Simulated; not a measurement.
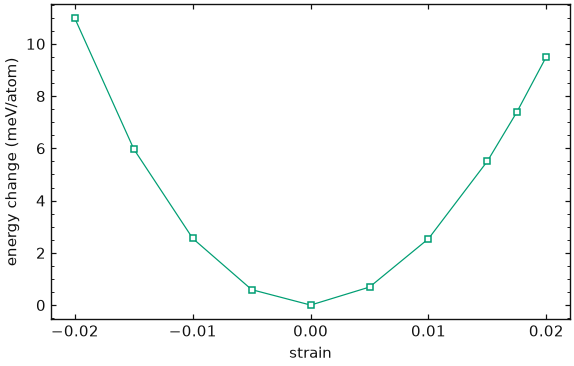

The plot gives the computed energy change against strain.

Computed with an electronic-structure code: homogeneous strain of a crystal along one Voigt pattern with engineering shear, fractional coordinates fixed, by plane-wave density functional theory with PAW datasets, free energies less that of the undisturbed cell, pressure positive in compression; scalar-relativistic. Level: PBEsol, no spin polarisation.

For which of these solids was it computed?
A. W₃N₄, Pm-3m (No. 221), 10.4 Å³/atom, strain pattern [0, 0, 1, 0, 0, 0]
B. AlCu, Pm-3m (No. 221), 13.5 Å³/atom, strain pattern [0, 0, 0, 0, 0, 1]
C. Sn, I4/mmm (No. 139), 26.5 Å³/atom, strain pattern [0, 1, 0, 0, 0, 0]

A, W₃N₄: energy change from 0.00 meV/atom to 10.97 meV/atom. The others give: Sn, energy change from 0.00 meV/atom to 3.80 meV/atom; AlCu, energy change from 0.00 meV/atom to 0.45 meV/atom.

For AlCu, limits of the calculation: reference crystal is not relaxed.

Run times: 23 of the runs behind this (PBEsol single point) took 3.6 s to 1.7 min of wall time each (median 23 s), on 1 to 2 threads of various AMD EPYC and Intel Xeon processors. The hosts were shared, so the times are rough. The program was a development build.
